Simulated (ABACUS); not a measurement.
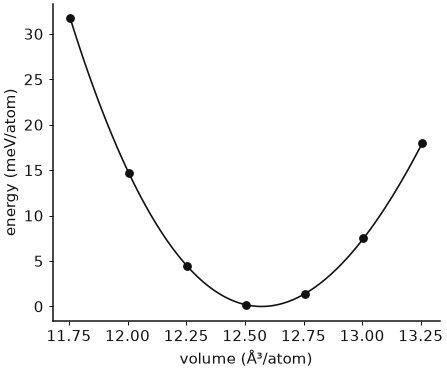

The plot gives the computed energy against volume for TiPbO₃, space group Pm-3m (No. 221).

Structure:
```xyz
5
Lattice="3.9690 0.0000 0.0000 0.0000 3.9690 0.0000 0.0000 0.0000 3.9690" Properties=species:S:1:pos:R:3 pbc="T T T"
Pb    0.0000    0.0000    0.0000
Ti    1.9845    1.9845    1.9845
O     0.0000    1.9845    1.9845
O     1.9845    1.9845    0.0000
O     1.9845    0.0000    1.9845
```

How it was computed, with ABACUS 3.10.1: DFT in plane waves or numerical atomic orbitals with pseudopotentials, no spin polarisation; energies at scaled volumes of the given cell, shape and fractions fixed, counted from the fit's minimum, third-order Birch-Murnaghan fit. Level: PBE.

```
         setting                                value
          k mesh                                7×7×7
     occupations                          Fermi–Dirac
  smearing width                              0.05 eV
      potentials  PseudoDojo NC SR 0.4.1 PBE standard
     wave cutoff                              1361 eV
  density cutoff                              5442 eV
program settings                            basis DZP
```

From this curve and the settings, what does the calculation give for the pressure at the same points?

The pressure falls from 13.24 GPa at volume 11.75 Å³/atom to −8.01 GPa at 13.26 Å³/atom, and changes sign near 12.57 Å³/atom.

```json
{"volume (Å³/atom)": "11.75", "pressure (GPa)": "13.24"}
{"volume (Å³/atom)": "12.01", "pressure (GPa)": "8.68"}
{"volume (Å³/atom)": "12.26", "pressure (GPa)": "4.59"}
{"volume (Å³/atom)": "12.51", "pressure (GPa)": "0.92"}
{"volume (Å³/atom)": "12.76", "pressure (GPa)": "-2.39"}
{"volume (Å³/atom)": "13.01", "pressure (GPa)": "-5.36"}
{"volume (Å³/atom)": "13.26", "pressure (GPa)": "-8.01"}
```

Keep in mind: home made orbitals; spin-orbit coupling left out, heavy elements.

Run times: 8 timed runs behind this (PBE equation of state; inputs of 5 atoms) took 8 to 67 s of wall time each (median 9.8 s), on 4 MPI ranks of Intel Xeon Platinum 8488C (Sapphire Rapids). Launch command: `OMP_NUM_THREADS=1 mpirun -np 4 abacus > log`. The hosts were shared, so the times are rough.
